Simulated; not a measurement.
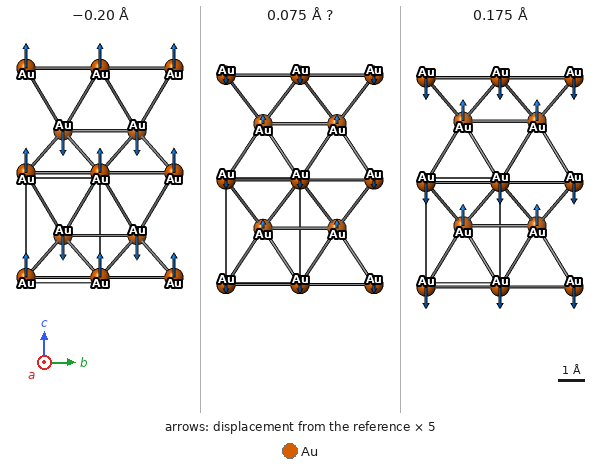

Energy scan for a crystal of Au (Fm-3m), in which a normal mode of wave vector (0, 1/2, 1/2) of the primitive cell, folded into a doubled cell, is frozen in with the cell fixed, the amplitude being the largest displacement of an atom. The picture is a ball-and-stick view of the cell of the calculation, repeated 2 × 2 × 2 with one cell outlined, seen along the a axis. Blue arrows: displacements from the reference.

All numbers below come from DFT PBE, scalar-relativistic, plane waves, PAW. Set-up: plane-wave cutoff 420 eV; k-point mesh 16 × 16 × 12; occupations gaussian; smearing width 0.15 eV; no spin polarisation. Energies (free energies at the smearing named) are counted from the cell as listed in its source, which wasn't relaxed.

```tsv
largest displacement (Å)	E − E(ref) (meV/cell)
−0.200	736
−0.100	175
0.000	0
0.025	11
0.050	43
0.075	?
0.125	276
0.150	403
0.175	555
```

Q: Estimate the missing energy from the other rows, and compare with the calculation.

A: A straight line between the two neighbours gives 121 meV/cell. A cubic through the four nearest rows (0.025, 0.050, 0.125, 0.150) gives, with Lagrange weights, (−0.3000)(11) + (1.0000)(43) + (0.5000)(276) + (−0.2000)(403) = 97 meV/cell. The calculation gives 98 meV/cell, so the cubic is 1 meV/cell too low and the straight line 23 meV/cell too high, as the curve bends upwards here.

The whole profile:

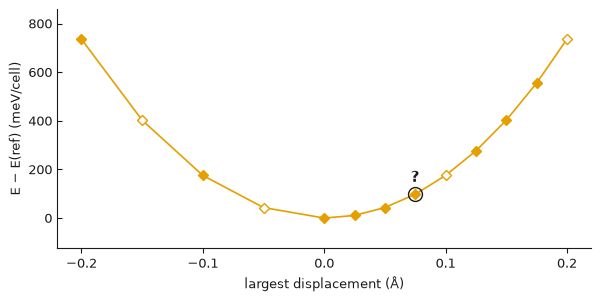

Wall-clock times, where recorded: PBE single point (9 runs, 2 atoms), 2.7 to 4 s each; PBE phonon run, 18 s. They ran on 2 threads of Intel Xeon 6975P-C (Granite Rapids). Launch command: `dft run input.yaml --threads 2 --pin off --max-ram 5120MiB --backend cpu --events-out ev --progress --plain --runs-dir out`. The times give a sense of scale, and aren't a controlled comparison. The hosts were shared, and the program was a development build.
